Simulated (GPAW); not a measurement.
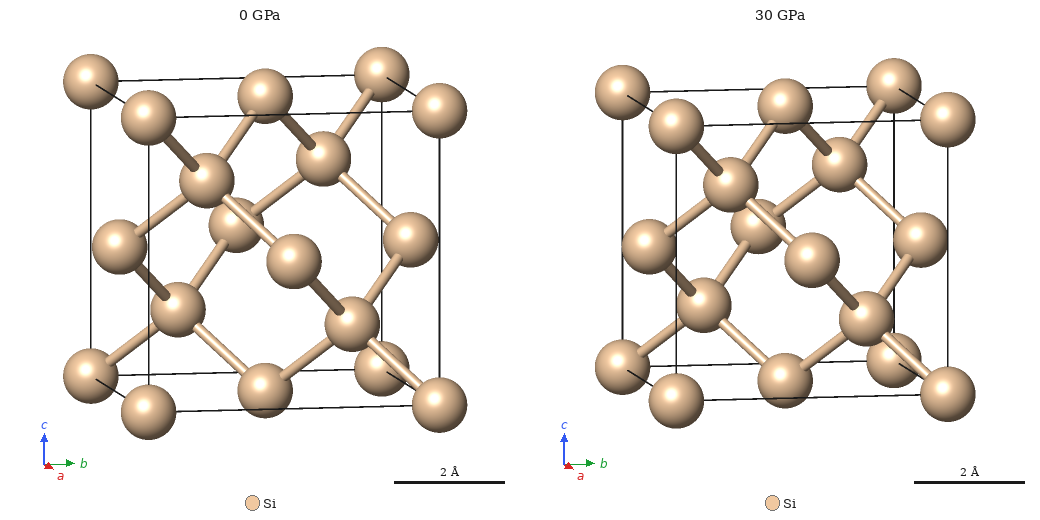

Si, diamond, space group Fd-3m (No. 227), relaxed (cell and atoms) under a series of hydrostatic pressures; the conventional cell is drawn at the lowest and the highest, to one scale (sticks follow a distance rule). The start was a structure listed in the Materials Project.

Alike in all runs: GPAW 26.7.0; functional PBEsol; potentials PAW data sets generated in the run's folder for this functional; cutoff 600 eV; k mesh 8 × 8 × 8 on the run's cell of 2 atoms; occupations fermi-dirac, width 0.05 eV; no spin polarisation; no spin-orbit coupling.

| pressure (GPa) | volume (Å³/atom) | a (Å) | gap (eV) |
| --- | --- | --- | --- |
| 0.0 | 20.107 | 5.439 | 0.52 |
| 2.0 | ? | ? | ? |
| 5.0 | 19.164 | 5.352 | 0.44 |
| 10.0 | 18.411 | 5.281 | 0.36 |
| 20.0 | 17.228 | 5.165 | 0.23 |
| 30.0 | 16.327 | 5.074 | 0.12 |

**What equation of state do the given rows imply, and what volume does it predict for the missing row?**

The fit gives V0 = 20.11 Å³/atom, B0 = 95 GPa and B0′ = 4.0, which puts the volume at 2.0 GPa at 19.69 Å³/atom. The run gave volume 19.693 Å³/atom; a 5.401 Å; gap 0.48 eV.

**How does the gap move over the whole range?**

It narrows from 0.52 to 0.12 eV.

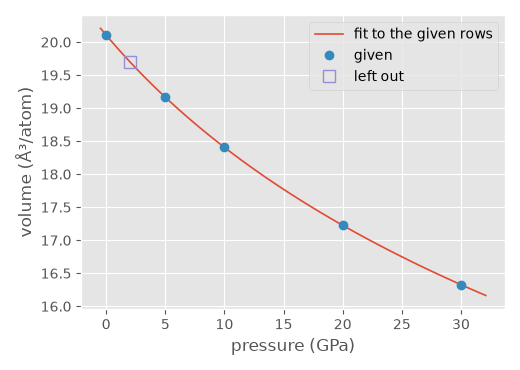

Volume against pressure, with the fit. The structure was kept in its own symmetry, so a change to another phase within this range wouldn't be seen. Gaps are the least found among the computed k-points, which can miss the band edges.

Caveat: the grids may change between steps; gaps of a few tenths of an eV or less are fragile: at this level of theory the bands may already be inverted off the mesh, while measured gaps, where the compound is known, are often wider than semilocal functionals give.

Timing: 6 timed runs behind this (PBEsol cell relaxation; inputs of 2 atoms) took 22 to 35 s of wall time each (median 31 s), on one thread of Arm Neoverse V2. The hosts were shared with other jobs.
